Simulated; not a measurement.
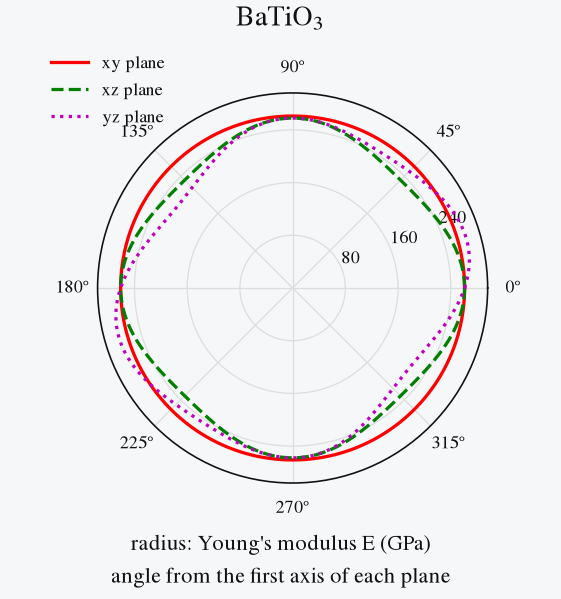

Figure. Young's modulus as a function of direction in the xy, xz and yz planes for BaTiO₃, space group R3m (No. 160).

Over all directions E runs from 214 to 274 GPa, a ratio of 1.28. E is 261 GPa along x, 261 GPa along y and 258 GPa along z, and 220 GPa along the body diagonal x + y + z. The Hill averages are K = 156 GPa and G = 100 GPa with the ions clamped, Poisson's ratio 0.24; K/G = 1.57.

How it was computed, with an electronic-structure code: elastic stress-strain coefficients at zero temperature from small strains of the given cell, Voigt order xx yy zz yz xz xy, Cartesian axes of the cell vectors; plane waves with PAW datasets, Γ-centred k mesh. Level: PBE+U, no spin polarisation. Hubbard U_eff: Ti d 4 eV.

wave cutoff 420 eV; k mesh 6×6×6; occupations fixed; ions clamped; strain amplitude 0.002.

The given structure:
```yaml
crystal:
  lattice:
    - [2.86037, 1.65144, 2.34605]
    - [-2.86037, 1.65144, 2.34605]
    - [0.00000, -3.30287, 2.34605]
  atoms:
    - { symbol: Ba, position: [0.00268, 0.00268, 0.00268] }
    - { symbol: Ti, position: [0.51280, 0.51280, 0.51280] }
    - { symbol: O, position: [0.49032, 0.49032, 0.98258] }
    - { symbol: O, position: [0.49032, 0.98258, 0.49032] }
    - { symbol: O, position: [0.98258, 0.49032, 0.49032] }
```

Timing: the PBE+U elastic-constant run behind this (5 atoms in its input) took 94 s of wall time on 2 threads of Arm Neoverse V1, with a peak memory of 0.5 GiB. The command was `dft run input.yaml --threads 2 --pin off --max-ram 7168MiB --backend cpu --events-out ev --progress --plain --runs-dir out`. The host was shared with other jobs. The program was a development build.
